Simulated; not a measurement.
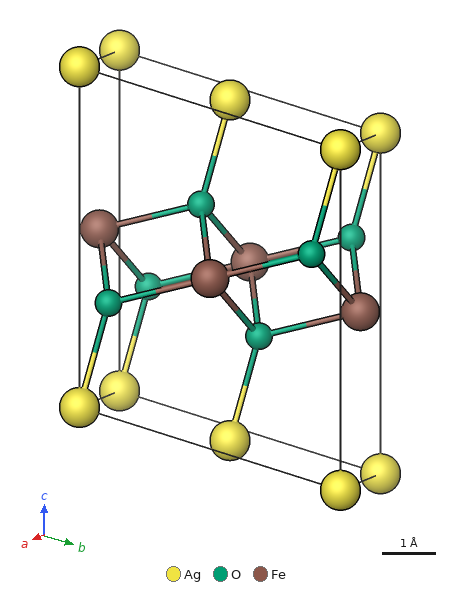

Drawn in the ball-and-stick manner and seen slightly off an axis. Thin lines show the cell (the run's own, in a reduced setting), with boundary atoms drawn in all their periodic places.

```cif
data_structure
_symmetry_space_group_name_H-M 'P 1'
_symmetry_Int_Tables_number 1
_cell_length_a 3.0654
_cell_length_b 5.3095
_cell_length_c 6.4961
_cell_angle_alpha 105.810
_cell_angle_beta 90.000
_cell_angle_gamma 90.000
_cell_volume 101.73
loop_
_atom_site_label
_atom_site_type_symbol
_atom_site_fract_x
_atom_site_fract_y
_atom_site_fract_z
_atom_site_occupancy
Ag1 Ag 0.00000 0.00000 0.00000 1
Ag2 Ag 0.50000 0.50000 0.00000 1
O1 O 0.00000 0.88880 0.66640 1
O2 O 0.50000 0.38880 0.66640 1
O3 O 0.50000 0.61120 0.33360 1
O4 O 0.00000 0.11120 0.33360 1
Fe1 Fe 0.50000 0.00000 0.50000 1
Fe2 Fe 0.00000 0.50000 0.50000 1
```

Computational set-up: unnamed code, DFT, PAW plane waves, r2SCAN, a 500 eV plane-wave basis, k-points about 0.34 Å⁻¹ apart, Fermi-Dirac smearing of 0.1 eV, collinear spins.

Q: Which magnetic order comes out?

A: In the lowest state found: antiferromagnetic (within this cell). Site moments: 1 Fe +3.9 μB and 1 Fe −3.9 μB. The net spin moment of the whole cell is 0.0 μB.

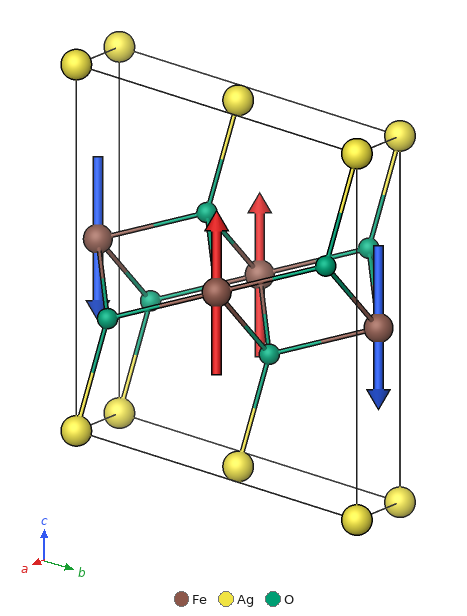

Arrows are the site magnetic moments above 0.25 μB (those induced on non-metal atoms are left out); longer means larger, and red and blue are up and down (without spin-orbit coupling the axis itself is arbitrary).

The picture shows a structure as deposited in the Crystallography Open Database, scaled to 102.6 % of the listed volume; the geometry isn't optimised. It went into a calculation with the program.

At this level of theory the cell isn't at rest (stretched, at -4 GPa), so its distances can differ from those at equilibrium, the more so the softer the solid, and its magnetic state may change on relaxation.

Run time: the run behind this (8 atoms in its input) needed 6 min of wall time on one thread (processor not recorded). The program was a development build.
